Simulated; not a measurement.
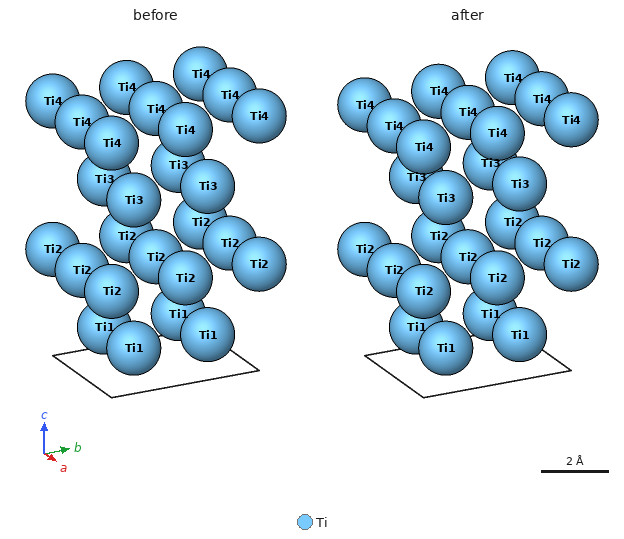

The structure of a slab of composition Ti (cut from the Im-3m phase) before (left) and after (right) a constrained relaxation, at one scale.

The picture is a spheres-only view of the 2 × 2 repeat of the cell, outlined in the plane, without the vacuum, seen slightly off an axis.

Case: clean slab, lower half held. The slab is the (1 1 0) face of Ti. 2 atoms are held fixed.

Level of theory: DFT r2SCAN, scalar-relativistic, plane waves, PAW. Settings: plane-wave cutoff 500 eV; k-point mesh 11 × 11 × 1; occupations gaussian; smearing width 0.1 eV; no spin polarisation; dipole correction; atoms relaxed in a fixed cell; force threshold 0.03 eV/Å; at most 70 steps.

What changed between the two?

Answer. The atom that moves furthest is Ti4 (0.12 Å along the normal (−c)). The cell doesn't change. Among the contacts that change: Ti3–Ti4 2.816 → 2.662 Å, Ti3–Ti4 (another image) 3.252 → 3.119 Å, Ti2–Ti3 2.816 → 2.877 Å. Bond angles that change, for instance: Ti3–Ti4–Ti3 70.5° → 75.3°. The energy falls by 48.3 meV per cell of the calculation in 2 accepted moves (3 points after the start). Largest force component left free by the constraints: 0.5 eV/Å at the start, 0.018 eV/Å at the end. 1 step only repeated the SCF at the same geometry. The run took 52 s on 4 threads of Arm Neoverse V1, on a shared host, peak memory 0.94 GiB.
